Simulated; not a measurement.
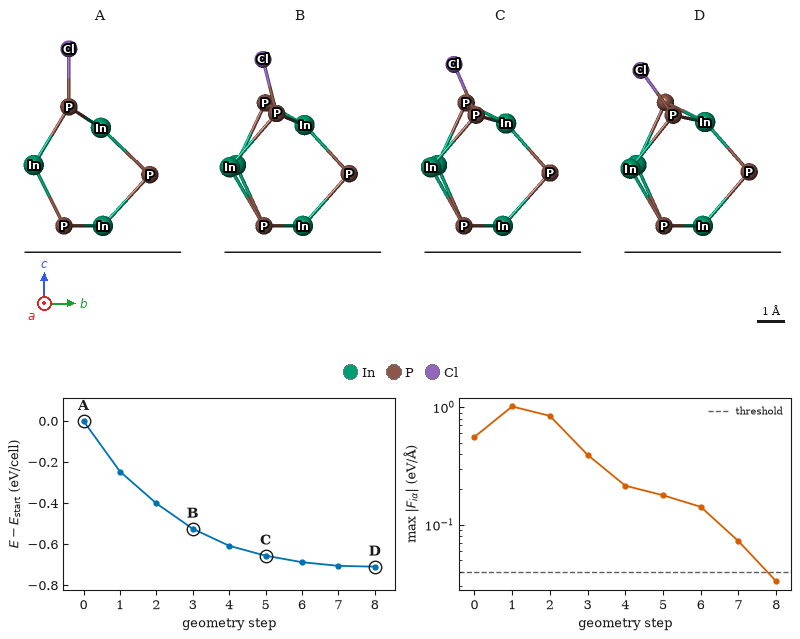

Frames of a constrained relaxation of a slab of composition In₆P₆Cl (cut from the F-43m phase), marked on the history of the run. Style: ball-and-stick. Shown: the cell of the calculation, outlined in the plane, without the vacuum, along the a axis.

Case: 1 Cl a cell, anchor, over a top P site. The slab is the (1 1 0) face of InP with Cl on it. 4 atoms are held fixed.

All numbers below come from an electronic-structure code, DFT PBE+D3(BJ), scalar-relativistic, plane waves, PAW. Settings: plane-wave cutoff 420 eV; k-point mesh 2 × 3 × 1; occupations gaussian; smearing width 0.05 eV; collinear spin; dipole correction; atoms relaxed in a fixed cell; force threshold 0.04 eV/Å; at most 100 steps.

What happens along the run?

The energy falls by 0.709 eV per cell of the calculation in 8 geometry steps. Largest force component left free by the constraints: 0.56 eV/Å at the start, 0.033 eV/Å at the end. The largest move is that of the Cl atom, 1.34 Å at 52° to the normal (−c side). Largest moves by element: Cl 1.34 Å, P 0.35 Å, In 0.34 Å. The lattice vectors keep their values. Among the contacts that change: Cl–P 2.200 → 2.094 Å, In–P 2.539 → 2.606 Å, In–P 2.636 → 2.698 Å, In–P 2.575 → 2.513 Å. Bond angles that change, for instance: In–P–Cl 148.9° → 105.6°, P–In–P 124.2° → 109.2°, In–P–In 110.3° → 96.3°. The program noted that the starting moments weren't kept. From step 0 to 3: the Cl atom moves most (0.46 Å), energy −0.524 eV per cell of the calculation. From step 3 to 5: the Cl atom moves most (0.39 Å), energy −0.131 eV per cell of the calculation. From step 5 to 8: the Cl atom moves most (0.54 Å), energy −53.5 meV per cell of the calculation.

```
step  E − E(0), meV/atom  largest force component, eV/Å
   0                0.00                         0.5576
   1              -18.89                         1.0135
   2              -30.83                         0.8438
   3              -40.35                         0.3936
   4              -46.72                         0.2150
   5              -50.42                         0.1783
   6              -52.85                         0.1421
   7              -54.22                         0.0726
   8              -54.53                         0.0331
```

Limits of the set-up: the k-point mesh may be coarse for a cell with partly filled bands; the periodic images lie only 5.9 Å apart, so the values are limited by the cell's size.

The PBE+D3(BJ) relaxation behind this (13 atoms in its input) took 4.4 min of wall time on 4 threads of Arm Neoverse V2, with a peak memory of 2.1 GiB. Launch command: `dft run input.yaml --threads 4 --pin off --max-ram 10240MiB --backend cpu --events-out ev --progress --plain --runs-dir out`. The host was shared, so the time is rough. The program was a development build.
